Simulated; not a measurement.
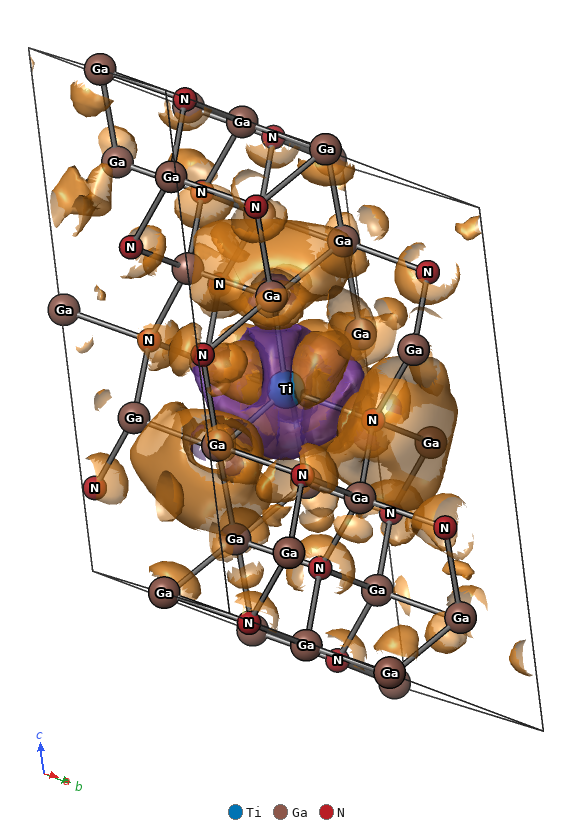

Figure. Ti on a gallium site in GaN (48-site supercell, charge +1 at the neutral defect's positions). Change of density from the neutral defect, for each electron removed, positive where density is lost: orange surfaces at +0.003 and purple ones at −0.003 1/Å³, in the supercell (defect at the centre) seen slightly off an axis (the regions close to the nuclei are left out). Cores are masked to 1.0 Å (Ti), 0.8 Å (Ga) and 0.6 Å (N).

Host space group P6_3mc; k mesh 2×2×2, Gaussian smearing of 0.05 eV; spin-polarised; the charge is compensated by a uniform background, with no correction for the cell's size. Periodic copies of the defect are only 7.6 Å apart, so its states may overlap. The defect started at one place with small seeded moments; other sites and spin states weren't tried.

Theory: DFT PBE, scalar-relativistic, plane waves, PAW.

Core electrons are frozen (PAW), so the fields are smoothed inside the atomic spheres.

Where does the charge come from or go?

Answer. The map is the change of the whole density, so it holds the host's screening as well as the carrier: about 20 % of it stands above the even share that like atoms far from the site hold, and about 30 % lies on the five atoms within 2.0 Å of the site, out of 48. The largest shares are on the Ti atom at the site (10 %). Shares are sums over atomic cells sized by the Bader volumes. The moment goes from 0.7 to 0.0 μB; a value that isn't whole means levels partly filled under the smearing. The neutral cell has no gap at its Fermi level: its highest electrons sit in a partly filled band, so moments needn't be whole; PBE's narrow gaps, its spreading of carriers and the small cell can add to this.

Run times: 2.1 min (charged defect), 5.5 s (perfect supercell) and 2.1 min (neutral defect), on 8 threads of Intel(R) Xeon(R) Platinum 8488C (Sapphire Rapids), on a shared host.
